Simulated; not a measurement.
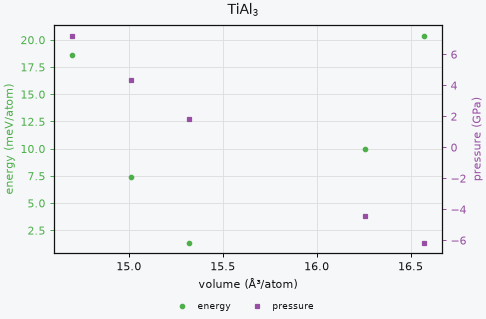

The picture above shows the energy and pressure against volume for TiAl₃, space group I4/mmm (No. 139).

Cell as given: a = 5.062 Å, b = 5.062 Å, c = 5.062 Å, α = 135.64°, β = 135.64°, γ = 64.53°; 4 atoms.

Calculation: plane-wave DFT, no spin polarisation; energies at scaled volumes of the given cell, shape and fractions fixed, counted from the fit's minimum, third-order Birch-Murnaghan fit. Level: PBEsol.

k mesh 10×10×10; occupations Fermi–Dirac; smearing width 0.05 eV; potentials built-in PAW; wave cutoff 420 eV; density cutoff 1680 eV.

The points at volume 15.63 Å³/atom and 15.95 Å³/atom are left out of the plot. What values does the calculation give there?

```tsv
volume (Å³/atom)	energy (meV/atom)	pressure (GPa)
15.63	0.10	-0.49
15.95	3.12	-2.57
```

Limits of the calculation: shape and atomic fractions are frozen while scaling, which makes layered, chain and framework solids too stiff.

Run time: a run of the PBEsol equation of state behind this (4 atoms in its input) took 33 s on one thread of Intel Xeon at 2.3 GHz. The host was shared, and the program was a development build.
